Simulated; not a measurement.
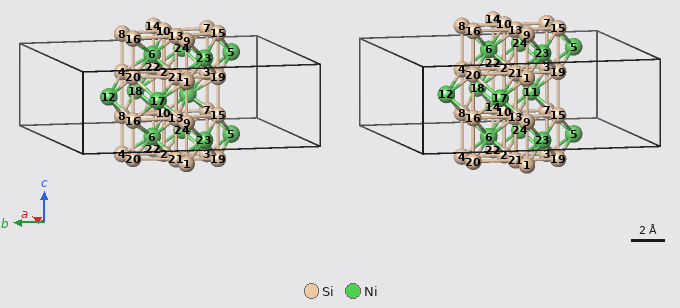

Two geometries of a wire of composition Si$_{2}$Ni, drawn at one scale. One is the start of a relaxation, the other its converged end. A ball-and-stick model of the cell of the calculation, with the vacuum cut short, seen from a free direction.

Computed with DFT PBEsol, scalar-relativistic, plane waves, PAW. Set-up: plane-wave cutoff 420 eV; k-point mesh 1 × 1 × 10; occupations gaussian; smearing width 0.05 eV; no spin polarisation; cell relaxed at fixed a, b, alpha, beta, gamma; force threshold 0.02 eV/Å; at most 45 steps.

> Which of the two is the end point?

The left one is the relaxed one. Case: wire along [0 0 1], 24 atoms a period. After 6 accepted moves (7 points after the start) the energy has fallen by 2.075 eV per cell of the calculation. The largest force component goes from 1.6 to 0.009 eV/Å. At 1 point the geometry stayed and the basis and grid were re-selected for the new cell (energy shift of 4.0 meV per cell of the calculation at most each time). The largest moves relative to the structure's centre, 0.22 Å, are those of Ni6 and Ni11. Largest moves by element: Ni 0.22 Å, Si 0.13 Å. Along the periodic axis the drawn cell goes c 5.391 → 5.078 Å (−5.8 %). Some distances before and after: Si15–Si19 2.696 → 2.371 Å, Si10–Si13 2.696 → 2.957 Å, Si10–Si14 2.696 → 2.478 Å, Si13–Si21 2.696 → 2.539 Å. Among the angles between lasting bonds that change: Si1–Ni17–Si13 109.5° → 100.4°, Si1–Ni17–Si16 180.0° → 172.9°, Si4–Ni12–Si16 109.5° → 115.2°.

Cost: the PBEsol cell relaxation behind this (24 atoms in its input) needed 11 min of wall time on 4 threads of AMD EPYC 7R43 (Zen 3), with a peak memory of 4.9 GiB. Launch command: `dft run input.yaml --threads 4 --pin off --max-ram 11264MiB --backend cpu --events-out ev --progress --plain --runs-dir out`. The host was shared, and the program was a development build.
